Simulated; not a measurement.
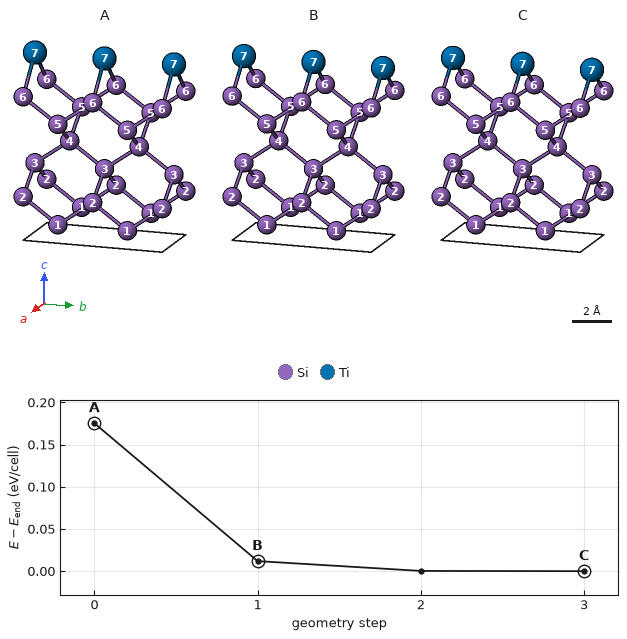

Frames of a constrained relaxation of a slab of composition TiSi6 (cut from the Fd-3m phase), marked on the history of the run. The picture is a ball-and-stick view of the 1 × 2 repeat of the cell, outlined in the plane, without the vacuum, seen slightly off an axis.

Case: Ti put at a bridge Si-Si site. The slab is the (1 0 0) face of Si with Ti on it. 3 atoms are held fixed.

Method: DFT PBEsol, scalar-relativistic, plane waves, PAW.

The input:
```yaml
crystal:
  lattice:
    - [3.8417168286, 0.0, 0.0]
    - [0.0, 3.8417168286, 0.0]
    - [0.0, 0.0, 25.7912600522]
  atoms:
    - { symbol: Si, position: [0.0, 0.5, 0.3295690084] }
    - { symbol: Si, position: [0.0, 0.0, 0.3822322752] }
    - { symbol: Si, position: [0.5, 0.0, 0.4348955421] }
    - { symbol: Si, position: [0.5, 0.5, 0.4872505127] }
    - { symbol: Si, position: [0.0, 0.5, 0.5400001606] }
    - { symbol: Si, position: [0.0, 0.0, 0.5916358895] }
    - { symbol: Ti, position: [0.5, 0.0, 0.6660797125], spin: 2.0 }
basis:
  ecutwfc: 420
kpoints:
  mp_grid: { grid: [8, 8, 1] }
hamiltonian:
  xc: pbesol
scf:
  occupations: { method: gaussian, width: 0.05 }
output:
  forces: true
  eigenvalues: true
  populations: true
  write_density: true
  write_potential: true
  elf: true
  volumetric_format: npy
magnetization:
  spin_polarized: true
relax:
  adjacent_minimum: "off"
  f_tol: 0.03
  max_steps: 70
  constraints: [{ sites: [0, 1, 2] }]
efield:
  axis: 3
  dipole_correction: true
  ramp_width: 0.04
```

Run as
```bash
dft run input.yaml --threads 2 --pin off --max-ram 5120MiB --backend cpu --events-out ev --progress --plain --runs-dir out
```

**Describe the path.**

The atom that moves furthest is Ti7 (0.29 Å along the normal (−c)). Largest moves by element: Ti 0.29 Å, Si 0.03 Å. The lattice vectors keep their values. Near-neighbour distances that change, for instance: Si6–Ti7 2.716 → 2.500 Å, Si5–Si6 2.337 → 2.352 Å, Si4–Si5 2.354 → 2.358 Å. Bond angles that change, for instance: Si6–Ti7–Si6 90.0° → 100.4°, Ti7–Si6–Ti7 90.0° → 100.4°, Si5–Si6–Ti7 113.8° → 111.7°. Over 3 geometry steps the energy falls by 0.175 eV per cell of the calculation. Largest force component left free by the constraints: 1.1 eV/Å at the start, 0.0097 eV/Å at the end. From step 0 to 1: Ti7 moves most (0.19 Å), energy −0.163 eV per cell of the calculation. From step 1 to 3: Ti7 moves most (0.10 Å), energy −11.9 meV per cell of the calculation.

```
step  E − E(0), meV/atom  largest force component, eV/Å
   0                0.00                         1.0626
   1              -23.34                         0.2836
   2              -25.00                         0.0836
   3              -25.04                         0.0097
```

Limits of the set-up: the periodic images lie only 3.8 Å apart, so the values are limited by the cell's size.

Run time: the PBEsol relaxation behind this (7 atoms in its input) took 67 s of wall time on 2 threads of Intel Xeon 6975P-C (Granite Rapids), with a peak memory of 0.89 GiB. The host was shared, so the time is rough. The program was a development build.
